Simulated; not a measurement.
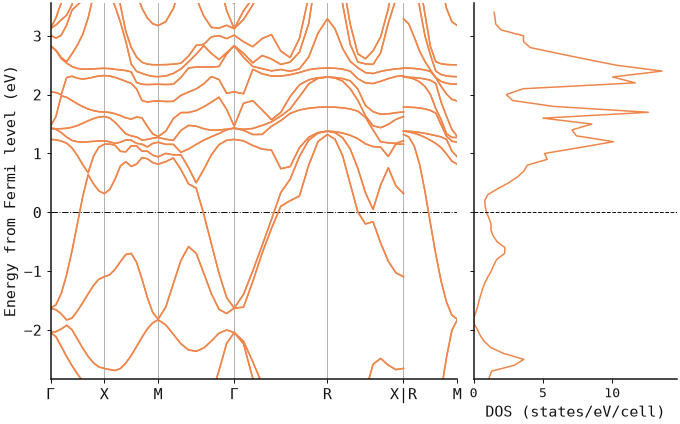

Band structure and density of states. Energies are counted from the Fermi level.

**Which system does the plot belong to?**
A. ThB2Ru3, space group P6/mmm (No. 191), 6 atoms in the cell, ThB2Ru3 type; PBE+SOC
B. BaThO3, space group Pm-3m (No. 221), 5 atoms in the cell, perovskite type; PBE
C. ThTe, space group Pm-3m (No. 221), 2 atoms in the cell, CsCl type; PBE+SOC

C. A metal: 4 spinor bands cross the Fermi level along this path (the two partners of a degenerate pair count as two). Bands cross the Fermi level on Γ–X, M–Γ, Γ–R, R–X and R–M, and not on X–M. At Γ the nearest levels lie 1.63 eV below and 1.24 eV above the Fermi level. A simple cubic lattice: the path Γ–X–M–Γ–R–X|R–M runs through the special points of its Brillouin zone.

Level of theory: DFT PBE, spin-orbit coupling, plane waves, PAW, 10×10×10 k mesh, 420 eV cutoff.

Run times: 3 timed runs behind this (inputs of 2 to 6 atoms) took 6.3 to 29 s of wall time each, on 4 threads of various AMD EPYC, Arm Neoverse and Intel Xeon processors. The hosts were shared, so the times are rough. The program was a development build.
